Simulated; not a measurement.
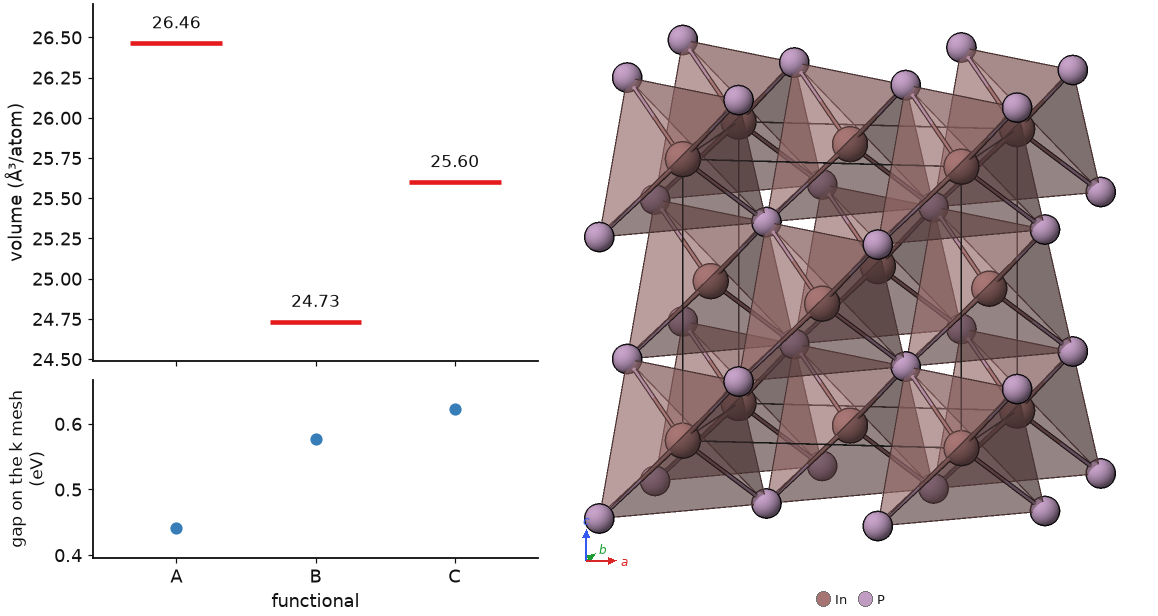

The figure shows the volume by functional, with the gap on the k mesh below, for InP, space group F-43m (No. 216). The labels are replaced by letters. In alphabetical order the cases are: LDA; PBE; PBE+D3(BJ). The conventional cell is drawn beside the plot.

The cell holds 2 atoms.

Computed with an electronic-structure code: volume and cell lengths of one structure relaxed by several density functionals; plane waves with PAW datasets, Γ-centred k mesh. All runs: no spin polarisation.

| setting | value |
| --- | --- |
| occupations | Gaussian |
| smearing width | 0.02 eV |

The space group named is that of the starting cell.

> Which letter stands for which functional?

A: PBE (26.5 Å³/atom); B: LDA (24.7 Å³/atom); C: PBE+D3(BJ) (25.6 Å³/atom).

Limits of the calculation: a crossing between the sampled k points may be missed.

Time and hardware: 3 of the runs behind this (inputs of 2 atoms) took 3.9 to 29 s of wall time each, on 1 to 2 threads of Arm Neoverse V2 or Intel Xeon at 2.7 GHz. The hosts were shared, and the program was a development build.
